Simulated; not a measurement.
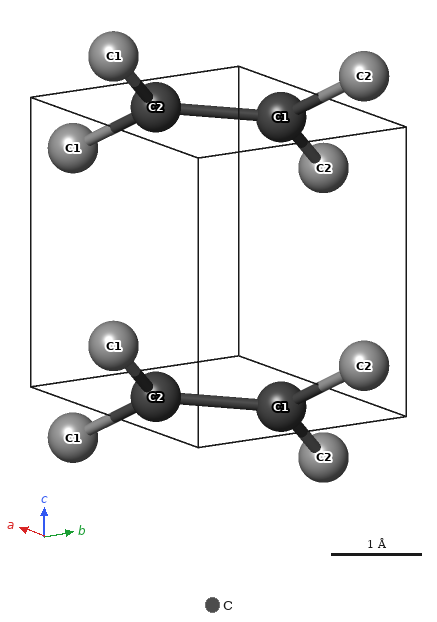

The structure as given in the input (ball-and-stick view of the cell of the calculation, seen at an oblique angle; neighbours outside the cell are drawn fainter; atoms are numbered from 1 in the order of the input). Near neighbours in the crystal (not all of them lie inside the picture): C has 3 C at 1.42 Å.

# Geometry relaxation, with input and output: C

The run: geometry relaxation of C (P6/mmm, 2 atoms in the cell). Method and program: DFT PBE+D3(BJ), scalar-relativistic, plane waves, PAW, no spin polarisation.

The structure derives from a Materials Project entry. It belongs to a series of runs on one base structure; here: cell and atoms relaxed tightly for response. Figures and captions count atoms from 1; the log counts them from 0 in places.

**The program's output**
```
Engine: dft, x86_64-unknown-linux-gnu
Pseudopotentials: kind: paw
Pseudopotential: C, paw, valence charge 4, recommended cutoff 420 eV (normal), C.paw
Functional definition: PBE
  parameter kappa = 0.804
  parameter beta = 0.06672455060314922
  exchange = pbe_x(kappa = kappa, mu = beta*pi^2/3)
  correlation = pbe_c(beta = beta)
Crystal: 2 atoms, lattice volume = 18.768 Å³
Basis set: ecut = 420 eV, 341 PW (Γ), exchange–correlation on 36×36×48 points (8 copies of the dense FFT grid, shifted against one another)
Bands: 8, of which v1, the nominal top of the filled ones, is band 4 counted from 1 (3 counted from 0)
Symmetry: 24 space group operations
Space group: P6/mmm (ITA 191), of the structure as read, at distance tolerance 2.7e-5 Å
k-points: 259 of 3888
Non-local potential: C, projectors of the file, l = 0: 2, l = 1: 2, l = 2: 1
PAW form: soft (Blöchl's): semilocal exchange-correlation on the pseudo side does not see the compensation charge
PAW one-centre angular grid: C, 110 points (default); XC on 64 Gauss nodes
Initial density: superposition of atomic densities (neutral atoms: chi_scale 0, normalization atom), corrected by the library's trained network
Initial wavefunctions: pseudopotential atomic-orbital guess
Functional: x = pbe(κ = 0.804, μ = 0.2195149727645171), c = pbe(β = 0.06672455060314922)
SCF iter   1: F=—  HF=-502.154308 eV  |F-HF|=—  |Δ(HF+E_count)|=         —  Δρ=2.98e-3  dr2=2.24e-3  ethr=1.77e-3  ⟨swp⟩=3.9  Hψ=13393  notcnv=0
preconditioner: auto → none  [metal: Δε(μ)=0.235 eV  Ē_g=18.281 eV  σ=0.150 eV  W_gap=0.33  n_scr=2 (ndim 8)  ℏωp=24.2 eV  f_vac=0.050  D(μ)=0.03/eV (n_scr^D=0)  sad-step TF]
SCF iter   2: F=—  HF=-502.154426 eV  |F-HF|=—  |Δ(HF+E_count)|=   1.18e-4  Δρ=1.95e-3  dr2=1.18e-3  ethr=2.80e-5  ⟨swp⟩=1.1  Hψ=4182  notcnv=0
SCF iter   3: F=—  HF=-502.154120 eV  |F-HF|=—  |Δ(HF+E_count)|=   3.05e-4  Δρ=3.77e-4  dr2=3.17e-5  ethr=1.48e-5  ⟨swp⟩=2.9  Hψ=3160  notcnv=0
SCF iter   4: F=—  HF=-502.154146 eV  |F-HF|=—  |Δ(HF+E_count)|=   2.59e-5  Δρ=1.00e-4  dr2=1.90e-6  ethr=3.96e-7  ⟨swp⟩=2.0  Hψ=2392  notcnv=0
iter 5 did not close the SCF: its close was put off for the readings that it lacked (scf_convergence_deferred on its scf_iter line)
SCF iter   5: F=-502.154146 eV  HF=-502.154146 eV  |F-HF|=7.90e-10  |Δ(HF+E_count)|=   4.95e-7  Δρ=1.16e-5  dr2=9.94e-9  ethr=2.38e-8  ⟨swp⟩=2.6  Hψ=3139  notcnv=0
SCF iter   6: F=-502.154146 eV  HF=-502.154146 eV  |F-HF|=1.51e-11  |Δ(HF+E_count)|=   2.06e-9  Δρ=7.41e-7  dr2=4.81e-11  ethr=1.24e-10  ⟨swp⟩=5.6  Hψ=10394  notcnv=0
SCF 1 converged in 6 iterations: F = -502.154146 eV  dr2 = 4.81e-11
  greatest PAW one-centre occupation: 0.673 electrons in one spin orbital (limit 2), on the C atom at site 1 (counted from 0), in its partial waves of l = 0
relax step   1: F+E_penalty+E_count = -502.15414571 eV  Δ(F+E_penalty+E_count) = +0.000e0 eV  max|allowed force component| = 5.366e-16 eV/Å  Δτ_max = 0.0000 Å  P = +0.001 GPa  Ω = 18.768 Å³  (6 SCF iters, dr2 threshold 1.00e-7 eV, accepted)
Crystal: 2 atoms, lattice volume = 18.764 Å³
Initial density: handed on by an earlier stage of this run
Initial wavefunctions: those handed on with the density
iter 1 solved again at ethr=4.46e-9 eV; its pass at ethr=3.10e-3 eV (dr2=3.57e-7 eV) is discarded
SCF iter   1: F=—  HF=-502.154154 eV  |F-HF|=—  |Δ(HF+E_count)|=         —  Δρ=3.24e-5  dr2=2.91e-7  ethr=4.46e-9  ⟨swp⟩=2.1  Hψ=17859  notcnv=0
preconditioner: auto → none  [metal: Δε(μ)=0.237 eV  Ē_g=18.257 eV  σ=0.150 eV  W_gap=0.34  n_scr=2 (ndim 8)  ℏωp=24.2 eV  f_vac=0.056  D(μ)=0.03/eV (n_scr^D=0)]
SCF iter   2: F=—  HF=-502.154163 eV  |F-HF|=—  |Δ(HF+E_count)|=   9.11e-6  Δρ=1.11e-5  dr2=1.75e-8  ethr=3.63e-9  ⟨swp⟩=2.1  Hψ=3078  notcnv=0
SCF iter   3: F=—  HF=-502.154163 eV  |F-HF|=—  |Δ(HF+E_count)|=   3.14e-9  Δρ=3.63e-6  dr2=8.73e-10  ethr=2.19e-10  ⟨swp⟩=2.8  Hψ=3126  notcnv=0
SCF iter   4: F=-502.154163 eV  HF=-502.154163 eV  |F-HF|=5.55e-11  |Δ(HF+E_count)|=  8.71e-10  Δρ=2.05e-7  dr2=6.23e-12  ethr=7.36e-12  ⟨swp⟩=6.4  Hψ=8243  notcnv=0
SCF 2 converged in 4 iterations: F = -502.154163 eV  dr2 = 6.23e-12
relax step   2: F+E_penalty+E_count = -502.15416306 eV  Δ(F+E_penalty+E_count) = -1.735e-5 eV  max|allowed force component| = 4.441e-16 eV/Å  Δτ_max = 0.0000 Å  P = -0.000 GPa  Ω = 18.764 Å³  energy of the carried Pulay correction = +1.703e-5 eV  (4 SCF iters, dr2 threshold 5.89e-10 eV, accepted)
Initial wavefunctions: pseudopotential atomic-orbital guess (no wavefunctions were taken with the density)
iter 1 solved again at ethr=1.17e-7 eV; its pass at ethr=3.10e-3 eV (dr2=9.37e-6 eV) is discarded
SCF iter   1: F=—  HF=-502.154135 eV  |F-HF|=—  |Δ(HF+E_count)|=         —  Δρ=3.29e-6  dr2=1.89e-9  ethr=1.17e-7  ⟨swp⟩=3.4  Hψ=19756  notcnv=0
eigensolver tolerance schedule: the retry pair's looser diagonalisation over-reported the residual by 4953.78 of it (diagonalisation noise at 0.23 of the residual, at the tolerance the schedule requests for it); recorded, not acted on — ethr = c·dr2/N_el stays at c = 1.0e-1
SCF iter   2: F=—  HF=-502.154145 eV  |F-HF|=—  |Δ(HF+E_count)|=   9.43e-6  Δρ=2.41e-6  dr2=8.61e-10  ethr=2.36e-11  ⟨swp⟩=3.7  Hψ=4220  notcnv=0
SCF iter   3: F=—  HF=-502.154145 eV  |F-HF|=—  |Δ(HF+E_count)|=   2.46e-9  Δρ=1.70e-6  dr2=3.54e-10  ethr=1.08e-11  ⟨swp⟩=2.0  Hψ=2423  notcnv=0
SCF iter   4: F=—  HF=-502.154145 eV  |F-HF|=—  |Δ(HF+E_count)|=   2.47e-9  Δρ=4.79e-7  dr2=2.25e-11  ethr=4.43e-12  ⟨swp⟩=2.1  Hψ=3089  notcnv=0
SCF iter   5: F=—  HF=-502.154145 eV  |F-HF|=—  |Δ(HF+E_count)|=  1.97e-10  Δρ=2.30e-7  dr2=1.07e-11  ethr=2.82e-13 (applied; sched 1.00e-12)  ⟨swp⟩=2.3  Hψ=2833  notcnv=0
SCF iter   6: F=—  HF=-502.154145 eV  |F-HF|=—  |Δ(HF+E_count)|=  5.20e-11  Δρ=1.15e-7  dr2=2.37e-12  ethr=1.33e-13 (applied; sched 1.00e-12)  ⟨swp⟩=2.8  Hψ=3030  notcnv=0
SCF iter   7: F=-502.154145 eV  HF=-502.154145 eV  |F-HF|=4.04e-12  |Δ(HF+E_count)|=  1.59e-11  Δρ=5.43e-8  dr2=5.20e-13  ethr=1.00e-12  ⟨swp⟩=5.0  Hψ=6719  notcnv=0
SCF 3 converged in 7 iterations: F = -502.154145 eV  dr2 = 5.20e-13
relax step   3: F+E_penalty+E_count = -502.15414479 eV  Δ(F+E_penalty+E_count) = +1.827e-5 eV  max|allowed force component| = 4.811e-16 eV/Å  Δτ_max = 0.0000 Å  P = -0.002 GPa  Ω = 18.764 Å³  stress off target by 8.09e-3 GPa  SCF on the basis re-selected at this cell (its energy is not comparable with the rows above)  (7 SCF iters)
```

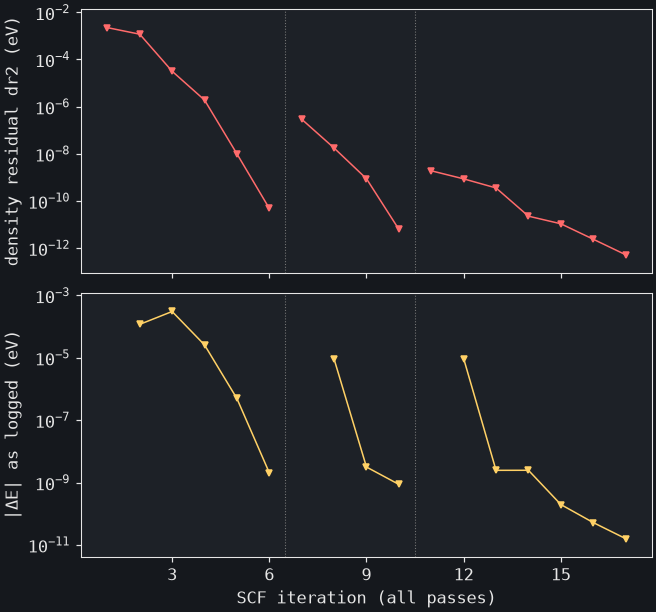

Convergence of the self-consistent field: density residual dr2 and size of the energy change against the SCF iteration. The dotted lines part the SCF passes of the relaxation: geometry steps, rejected trials and re-solves on a re-selected basis. The passes take 6, 4 and 7 iterations.

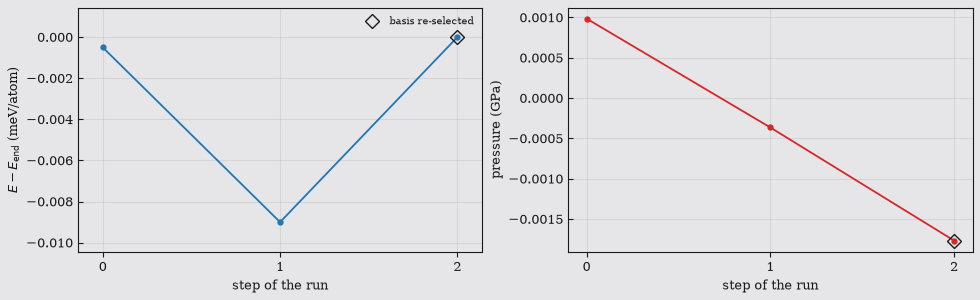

Progress of the relaxation, step by step (the first geometry is step 0 here and step 1 in the log). No atom moves by more than 0.005 Å relative to the cell. Over 1 geometry step the energy falls by next to nothing (0.0 meV per atom). All forces vanish by symmetry, so only the cell relaxes. Pressure: 0.00 GPa at the start and 0.00 GPa at the end. A last SCF at the same geometry on a re-selected plane-wave basis shifts the energy by +0.0 meV per atom.

```
basis re-selected at this cell: Δ(F+E_penalty+E_count) = +1.827e-5 eV, ΔP = -0.001 GPa vs the last step (what re-selecting the basis moved, of the pressure what is left beyond the Pulay correction that the steps carried, after the strain that the cell walked since its last selection, with what the two solves' SCF thresholds leave and, on support functions, any second-order correction that the steps lacked; it is no measure of the basis error at this ecutwfc). This SCF's stress stands 8.09e-3 GPa from its target on what of the cell is left free (relax.cell.stress_tol is 1.00e-2 GPa) and its largest allowed force component is 4.81e-16 eV/Å (relax.f_tol is 1.00e-3 eV/Å): within both
SCF converged after 7 iterations
Free energy (F): -502.154145 eV
Harris-Foulkes:  -502.154145 eV  (|F-HF|=4.04e-12)
Internal energy: -502.151180 eV  (E = F + TS)
E sigma→0 (E₀):  -502.152662 eV
Entropy (-TS):   -0.002965 eV (-1.482 meV/atom)
Fermi energy:    6.345522 eV
--- Per-component energies (eV) ---
  E_band       = -22.369765
  E_kinetic    = 181.890471
  E_local      = -339.155971  (includes V_loc(G=0)·N_el)
  E_nonlocal   = 54.614026
  E_hartree    = 106.388698
  E_xc         = -96.019274
  E_vxc        = -118.880585  (∫ρ·V_xc dr)
  E_paw        = -198.694609  (= ΣΔE_a)
  E_vpaw       = -13.615130  (= ΣTr[D̂ρ^β])
  E_aug_tail   = 0.000015  (compensation charges beyond the density's cutoff)
  E_ewald      = -210.884014
  E_disp       = -0.290522  (pairwise vdW)
  E_smearing   = -0.002965  (= −TS)
  E_closure    = 0.000000  (closes the sum)
  Σ components = -502.154145   (vs F -502.154145, Δ=0.00e0)
--- Forces (eV/Å), atoms counted from 1 ---
  atom   1  C      0.00000000    -0.00000000    -0.00000000
  atom   2  C      0.00000000     0.00000000     0.00000000
  max |Σ_I F_I| component: 2.22e-16 eV/Å
--- Stress (GPa, compression-positive) ---
        0.001394      -0.000000      -0.000000
        0.000000       0.001394      -0.000000
       -0.000000      -0.000000      -0.008090
  P = ⅓ Tr σ = -0.0018 GPa (-0.018 kbar)
--- Band table (eV; the first three rows and the last of 259) ---
  k-point 0: bands = ["-13.2686", "-0.5233", "3.3091", "3.3091", "10.1871", "14.6669", "14.6669", "17.9210"]
  k-point 1: bands = ["-13.2568", "-0.6373", "3.3089", "3.3089", "10.4632", "14.6699", "14.6699", "17.8924"]
  k-point 2: bands = ["-13.2239", "-0.9309", "3.3122", "3.3122", "11.2384", "14.6808", "14.6808", "17.8371"]
  k-point 258: bands = ["-6.1939", "-6.1939", "-4.1794", "5.8975", "5.8975", "15.5969", "21.0227", "21.0227"]
--- Relaxed structure (2 steps of the walk, 2 accepted, 1 SCFs on fresh bases) ---
  F+E_penalty+E_count = -502.15414479 eV   max|allowed force component| = 4.811e-16 eV/Å   (the final SCF, on the basis selected at the relaxed cell)
  cell:  # Å, volume = 18.7638 Å³
    - [2.464751153740741, 2.8867682452043793e-11, 2.3816299068628078e-34]
    - [-1.2323755768953708, 2.134537113132053, 8.717370482762402e-35]
    - [3.447136528399138e-34, 3.447136528399138e-34, 3.566518022737741]
  atoms:
    - { symbol: C, position: [0.3333333333333333, 0.6666666666666666, 5.345529420184391e-51] }
    - { symbol: C, position: [0.6666666666666666, 0.3333333333333333, 0.0] }
```

**Trajectory as extended XYZ (Å, eV, eV/Å), 3 frames, from step=1 to step=3**
```
2
Lattice="2.4647 0.0000 0.0000 -1.2324 2.1345 0.0000 0.0000 0.0000 3.5674" Properties=species:S:1:pos:R:3:forces:R:3 step=1 energy=-502.15415 pressure_GPa=0.00
C     0.0000    1.4230    0.0000    0.0000   0.0000   0.0000
C     1.2324    0.7115    0.0000    0.0000   0.0000   0.0000
2
Lattice="2.4648 0.0000 0.0000 -1.2324 2.1345 0.0000 0.0000 0.0000 3.5665" Properties=species:S:1:pos:R:3:forces:R:3 step=2 energy=-502.15416 pressure_GPa=-0.00
C     0.0000    1.4230    0.0000    0.0000   0.0000   0.0000
C     1.2324    0.7115    0.0000    0.0000   0.0000   0.0000
2
Lattice="2.4648 0.0000 0.0000 -1.2324 2.1345 0.0000 0.0000 0.0000 3.5665" Properties=species:S:1:pos:R:3:forces:R:3 step=3 energy=-502.15415 pressure_GPa=-0.00
C     0.0000    1.4230    0.0000    0.0000   0.0000   0.0000
C     1.2324    0.7115    0.0000    0.0000   0.0000   0.0000
```

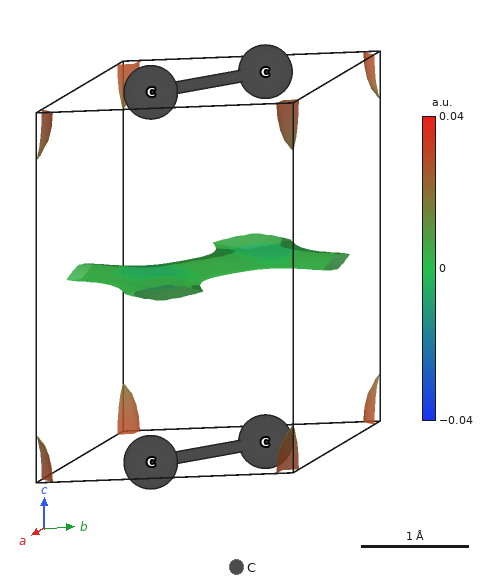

Non-covalent interaction (NCI) plot: the surface where the reduced density gradient is 0.4, for densities under 0.05 a.u., coloured by sign(λ₂)ρ; seen slightly off an axis. The outline is the cell set on symmetry axes. Sheets between layers or molecules: weak, van der Waals-like contact (green) In a PAW calculation such maps are meaningful between the atoms, not at the nuclei.

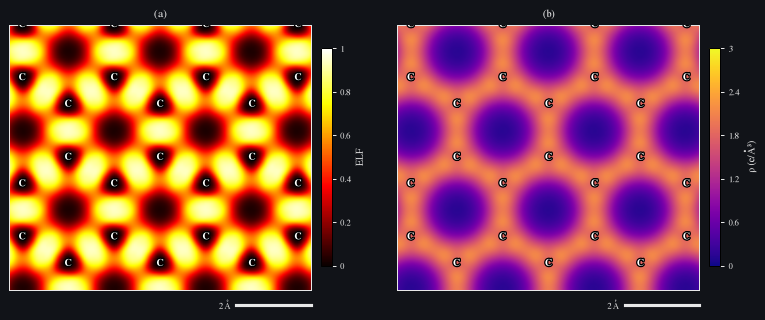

(a) ELF; (b) valence electron density on the (001) plane of the conventional cell. The section cuts through C sites. C–C (1.42 Å): ρ at the midpoint is about 2 e/Å³; the ELF peaks at about 0.95 between the atoms (a covalent bond). Away from the nuclei the density in this plane falls to 0.15 e/Å³ at its lowest.

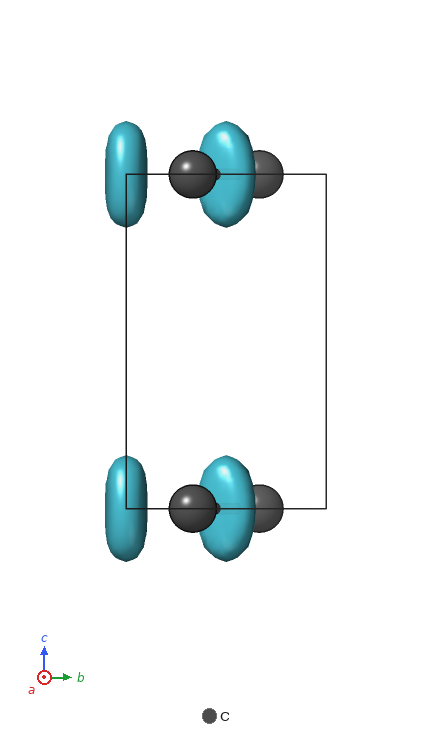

Isosurface of the electron localisation function at 0.85 (cyan), seen along the a axis. Core shells and regions of very low density are left out. Sticks mark near contacts. The outline is the cell set on symmetry axes. Values along some short contacts:

This output came from the following input.

**Input**
```yaml
crystal:
  lattice:
    - [2.4647381243, 0.0, 0.0]
    - [-1.2323690622, 2.1345258293, 0.0]
    - [0.0, 0.0, 3.567426155]
  atoms:
    - { symbol: C, position: [0.3333333333, 0.6666666667, 0.0] }
    - { symbol: C, position: [0.6666666667, 0.3333333333, 0.0] }
basis:
  ecutwfc: 420
kpoints:
  mp_grid: { grid: [18, 18, 12] }
hamiltonian:
  xc: pbe
  dispersion: d3bj
scf:
  occupations: { method: fermi_dirac, width: 0.15 }
output:
  forces: true
  stress: true
  eigenvalues: true
  write_density: true
  write_potential: true
  elf: true
  volumetric_format: npy
relax:
  adjacent_minimum: "off"
  f_tol: 0.001
  max_steps: 60
  cell: { stress_tol: 0.01 }
```

Launched with:
```bash
dft run input.yaml --threads 1 --pin off --max-ram 3072MiB --backend cpu --events-out ev --progress --plain --runs-dir out
```

**Results in brief**

- outcome: converged
- space group (tolerance 0.01 Å): P6/mmm (191)
- electrons treated: 8
- free energy: −502.1541 eV
- Fermi energy: 6.346 eV
- gap on the k-point mesh: none (metallic)
- pressure: 0.00 GPa
- final volume: 18.76 Å³
- largest force (length of the vector) at the end: under 0.001 eV/Å
- final cell: a = 2.465 Å, b = 2.465 Å, c = 3.567 Å, α = 90.00°, β = 90.00°, γ = 120.00°
- hardware: 1 thread of Intel Xeon (Granite Rapids), 32 GiB of memory available, shared host
- wall time: 4.5 s
- peak memory: 0.39 GiB

**Notes**

Results are sensitive to the k-point mesh.
